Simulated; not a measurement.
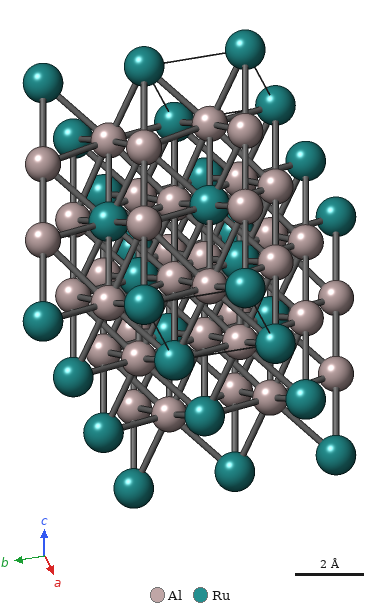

The starting point is a symmetric starting cell of Al₂Ru. The picture is a ball-and-stick view of the conventional cell (2 times the calculation's cell), repeated 3 × 2 × 1 with one cell outlined, seen from a free direction. Lengths and directions refer to the drawn axes.

Method: DFT PBE, scalar-relativistic, plane waves, PAW. (plane-wave cutoff 420 eV; k-point mesh 18 × 18 × 18; occupations gaussian; smearing width 0.1 eV; no spin polarisation)

Change: The cell is strained by −5.7 % along c and −2.7 % across it (volume −10.6 %) and the Al atoms are displaced by 0.29 Å relative to the cell: Al2 0.29 Å along −c. No relaxation follows. The starting cell wasn't computed here and needn't be at equilibrium, so the pressure needn't be due to the change alone.

Input file:
```yaml
crystal:
  lattice:
    - [-1.5188675923, 1.5188675923, 3.9827247394]
    - [1.5188675923, -1.5188675923, 3.9827247394]
    - [1.5188675923, 1.5188675923, -3.9827247394]
  atoms:
    - { symbol: Al, position: [0.6954646625, 0.6954646625, 0.0] }
    - { symbol: Al, position: [0.3045353375, 0.3045353375, 0.0] }
    - { symbol: Ru, position: [0.0, 0.0, 0.0] }
basis:
  ecutwfc: 420
kpoints:
  mp_grid: { grid: [18, 18, 18] }
hamiltonian:
  xc: pbe
scf:
  occupations: { method: gaussian, width: 0.1 }
output:
  forces: true
  stress: true
  eigenvalues: true
```

> What is the effect?

Among the bonded contacts that change: Al–Ru 2.878 → 2.426 Å, Al–Al 2.687 → 2.317 to 3.114 Å, Al–Ru 2.584 → 2.653 Å. The space group stays I4/mmm (No. 139). The pressure is 38.1 GPa (not all of it need come from the change, since the unchanged cell can be under pressure at this level too). The principal stresses (compression positive) are 28.0 GPa along c and 43.1 GPa across it. The largest forces, 5.7 eV/Å, act on Al1 and Al2; on Al2 it points along +c. The forces point straight back along the displacements (cosine −1.00).

Drawn alike, the variant:

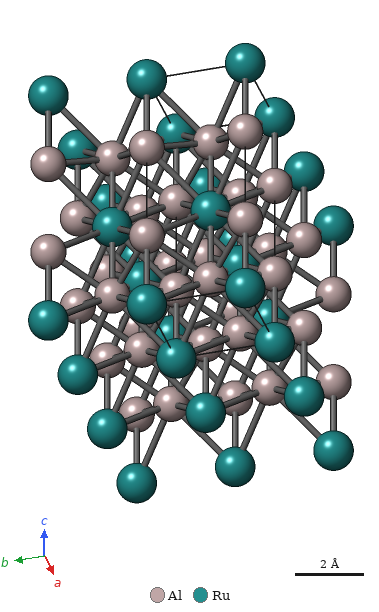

Run time: the PBE single point behind this (3 atoms in its input) took 22 s on one thread (processor not recorded). The program was a development build.
